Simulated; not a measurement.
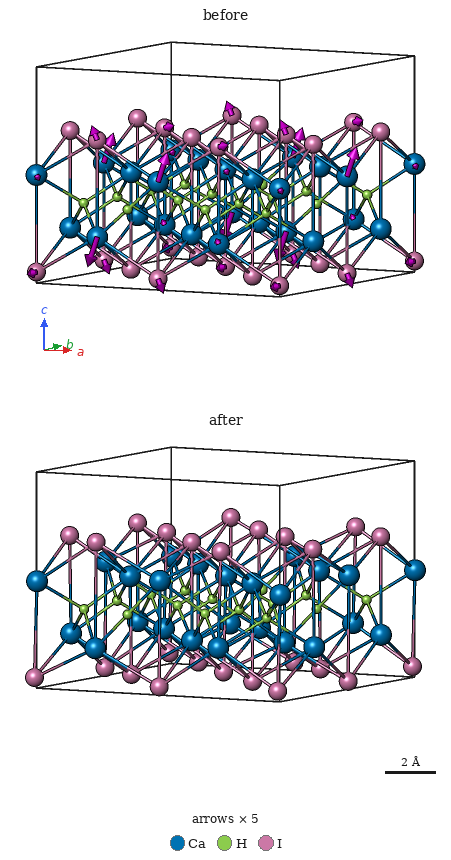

The structure of a defect cell of composition Ca8H7I8 (started half-way along a vacancy jump, in the symmetry of that start) before (top) and after (bottom) a relaxation, at one scale. The purple arrows give the displacements, 5 times their true length.

The picture is a ball-and-stick view of the conventional cell (2 times the calculation's cell) (origin shifted), seen from a free direction. Lengths and directions refer to the drawn axes.

Computed with DFT PBEsol, scalar-relativistic, plane waves, PAW.

Input
```yaml
crystal:
  lattice:
    - [0.0, 7.9405664202, 0.0]
    - [7.9405664202, 0.0, 0.0]
    - [0.0, 0.0, -8.7786577426]
  atoms:
    - { symbol: Ca, position: [0.25, 0.0, 0.8641282909] }
    - { symbol: Ca, position: [0.75, 0.0, 0.8641282909] }
    - { symbol: Ca, position: [0.25, 0.5, 0.8641282909] }
    - { symbol: Ca, position: [0.75, 0.5, 0.8641282909] }
    - { symbol: Ca, position: [0.5, 0.25, 0.1358717091] }
    - { symbol: Ca, position: [0.0, 0.25, 0.1358717091] }
    - { symbol: Ca, position: [0.5, 0.75, 0.1358717091] }
    - { symbol: Ca, position: [0.0, 0.75, 0.1358717091] }
    - { symbol: H, position: [0.5, 0.5, 0.0] }
    - { symbol: H, position: [0.0, 0.0, 0.0] }
    - { symbol: H, position: [0.5, 0.0, 0.0] }
    - { symbol: H, position: [0.25, 0.25, 1.0] }
    - { symbol: H, position: [0.875, 0.375, 1.0] }
    - { symbol: H, position: [0.25, 0.75, 1.0] }
    - { symbol: H, position: [0.75, 0.75, 1.0] }
    - { symbol: I, position: [0.25, 0.0, 0.3126394074] }
    - { symbol: I, position: [0.75, 0.0, 0.3126394074] }
    - { symbol: I, position: [0.25, 0.5, 0.3126394074] }
    - { symbol: I, position: [0.75, 0.5, 0.3126394074] }
    - { symbol: I, position: [0.5, 0.25, 0.6873605926] }
    - { symbol: I, position: [0.0, 0.25, 0.6873605926] }
    - { symbol: I, position: [0.5, 0.75, 0.6873605926] }
    - { symbol: I, position: [0.0, 0.75, 0.6873605926] }
basis:
  ecutwfc: 420
kpoints:
  mp_grid: { grid: [4, 4, 2] }
hamiltonian:
  xc: pbesol
scf:
  occupations: { method: gaussian, width: 0.05 }
output:
  forces: true
  stress: true
  eigenvalues: true
  write_density: true
  write_potential: true
  elf: true
  volumetric_format: npy
relax:
  adjacent_minimum: "off"
  f_tol: 0.02
  max_steps: 60
  escape_saddle: false
```

Launched with:
```bash
dft run input.yaml --threads 4 --pin off --max-ram 9216MiB --backend cpu --events-out ev --progress --plain --runs-dir out
```

What changed between the two?

After 4 geometry steps the energy has fallen by 0.443 eV per cell of the calculation. The largest force component goes from 1.3 to 0.014 eV/Å. The largest moves, 0.27 Å, are those of Ca4 and Ca6. Ca4 goes along [1 0 3]. By element the largest moves are Ca 0.27 Å, I 0.13 Å, H 0.05 Å. The cell doesn't change. Among the contacts that change: Ca4–I19 3.937 → 4.309 Å, Ca4–H13 1.842 → 2.077 Å, Ca4–I22 3.208 → 3.106 Å, Ca4–I20 3.208 → 3.115 Å. Bond angles that change, for instance: Ca4–H9–Ca5 105.4° → 110.7°, Ca3–H9–Ca4 118.0° → 113.2°, Ca2–I21–Ca3 122.1° → 119.0°.

Limits of the set-up: the cell has an odd number of electrons but was run without spin polarisation; the periodic images lie only 7.9 Å apart, so the values are limited by the cell's size.

The PBEsol relaxation behind this (23 atoms in its input) took 2.7 min (wall time) on 4 threads of Arm Neoverse V1, with a peak memory of 2.1 GiB. The host was shared, so the time is rough. The program was a development build.
